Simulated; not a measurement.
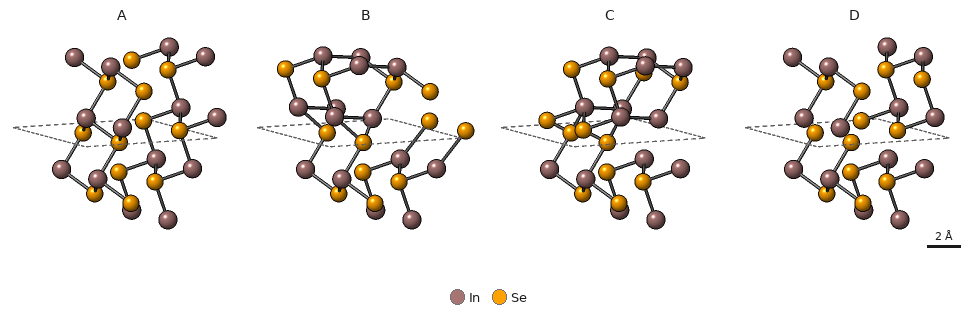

Frames of a one-coordinate scan of solid InSe (R3m). A ball-and-stick model of the layers on both sides of the dashed plane, seen from the side, nearly along that plane.

Computed with DFT r2SCAN, scalar-relativistic, plane waves, PAW. Set-up: plane-wave cutoff 500 eV; k-point mesh 7 × 4 × 3; occupations gaussian; smearing width 0.05 eV; no spin polarisation. Energies (free energies at the smearing named) are counted from the cell as listed in its source, which wasn't relaxed.

Q: What is being scanned?

A: The crystal above a cut along the (0 1 −1) plane of the conventional cell (between a plane of Se below and one of Se above, 0.74 Å apart) is slid rigidly by fractions of an in-plane lattice vector 10.32 Å long (a generalised stacking fault). In the frames the slip is 0.00 (A), 0.25 (B), 0.50 (C), 0.917 (D). One cut stands in each cell, which starts 10.3 Å high; nothing is relaxed, and the dashed outline marks the cut. Their energies are 0 mJ/m², 6579 mJ/m², 7838 mJ/m², 634 mJ/m².

Limits of the set-up: without a dispersion correction the spacing of layers or molecules that only dispersion holds together is unreliable.

Time and hardware: 9 of the runs behind this (r2SCAN single point; inputs of 12 atoms) took 2 to 3.3 min of wall time each (median 2.4 min), on 2 threads of virtual AMD Turin (Zen 5). Launch command: `dft run input.yaml --threads 2 --pin off --max-ram 5120MiB --backend cpu --events-out ev --progress --plain --runs-dir out`. The hosts were shared, and the program was a development build.
